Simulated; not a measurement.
System: Co, space group P6_3/mmc (No. 194).

The given structure:
```cif
data_structure
_symmetry_space_group_name_H-M 'P 1'
_symmetry_Int_Tables_number 1
_cell_length_a 2.5190
_cell_length_b 2.5190
_cell_length_c 4.0910
_cell_angle_alpha 90.000
_cell_angle_beta 90.000
_cell_angle_gamma 120.000
_cell_volume 22.48
loop_
_atom_site_label
_atom_site_type_symbol
_atom_site_fract_x
_atom_site_fract_y
_atom_site_fract_z
_atom_site_occupancy
Co1 Co 0.33333 0.66667 0.25000 1
Co2 Co 0.66667 0.33333 0.75000 1
```

Input of one of the runs behind the figure:
```
crystal:
  lattice:
    - [2.5190008694, 0.0, 0.0]
    - [-1.2595004347, 2.1815187451, 0.0]
    - [0.0, 0.0, 4.091]
  atoms:
    - { symbol: Co, position: [0.3333333333, 0.6666666667, 0.25], spin: 2.0 }
    - { symbol: Co, position: [0.6666666667, 0.3333333333, 0.75], spin: 2.0 }
magnetization:
  spin_polarized: true
kpoints:
  mp_grid: { grid: [19, 19, 10] }
  band_path:
    path:
      - [0.0, 0.0, 0.0]
      - [0.5, 0.0, 0.0]
      - [0.3333333333, 0.3333333333, 0.0]
      - [0.0, 0.0, 0.0]
      - [0.0, 0.0, 0.5]
      - [0.5, 0.0, 0.5]
      - [0.3333333333, 0.3333333333, 0.5]
      - [0.0, 0.0, 0.5]
      - [0.5, 0.0, 0.5]
    npoints: 14
scf:
  occupations: { method: fermi_dirac, width: 0.05 }
hamiltonian:
  xc: pbe
  pseudopotentials: { kind: all_electron, lapw: { basis_error: 0.0005 } }
output:
  forces: true
  stress: true
  eigenvalues: true
  populations: true
  dos: { projected: true, de: 0.2, e_range: [-14, 8] }
```

Run as:
```bash
dft run input.yaml --threads 1 --pin off --max-ram 3072MiB --backend cpu --events-out ev --progress --plain --runs-dir out
```

Method: periodic Kohn-Sham DFT of a crystal at fixed atoms, scaled to the stated factor times the given cell; pressure positive in compression, energy less spherical unpolarised free atoms. Level: PBE, collinear spin. The state reached is ferromagnetic.

- method: all-electron LAPW
- relativity: scalar
- k mesh: 19×19×10
- occupations: Fermi–Dirac
- smearing width: 0.05 eV
- basis error target: 0.5 (meV/atom)
- nucleus: Gaussian

V(given) is 11.24 Å³/atom.

Describe the result: the energy less free atoms and pressure against V/V(given). The V/V(given) takes the values 0.9400, 0.9405, 0.9600, 0.9700, 0.9800, 0.9900, 1.0000, 1.0100, 1.0200, 1.0300, 1.0400, 1.0600.

A third-order Birch–Murnaghan fit gives V0 = 10.86 Å³/atom, B0 = 211 GPa and B′ = 4.7. The energy less free atoms is −8.2894 eV/atom at V/V(given) 0.9400 and −8.2380 eV/atom at 1.0600; the lowest computed point is at V/V(given) 0.9700 (−8.2948 eV/atom), and no other minimum shows. The pressure falls from 6.1 GPa at V/V(given) 0.9400 to −15.8 GPa at 1.0600, and changes sign near 0.966.

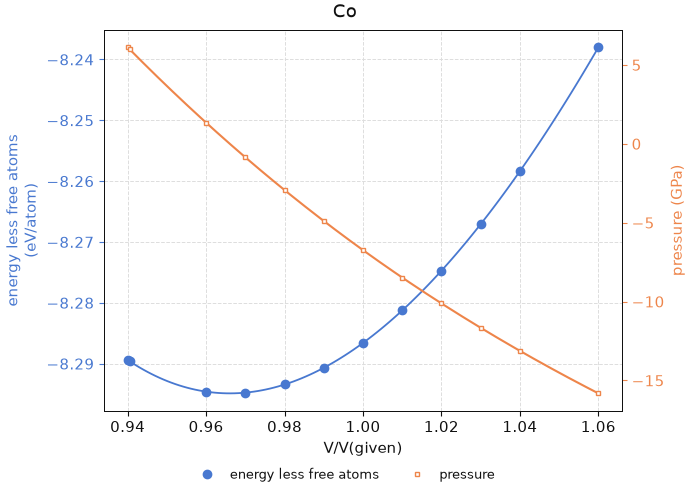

Keep in mind: the moment on Co can depend on the start; the atomic fractions, and in a volume scan the shape, are frozen while scaling, which makes layered, chain and framework solids too stiff.

Run times: 12 timed runs behind this (inputs of 2 atoms) took 2.2 to 2.6 min of wall time each (median 2.3 min), on one thread of Arm Neoverse V1. The hosts were shared with other jobs. The program was a development build.
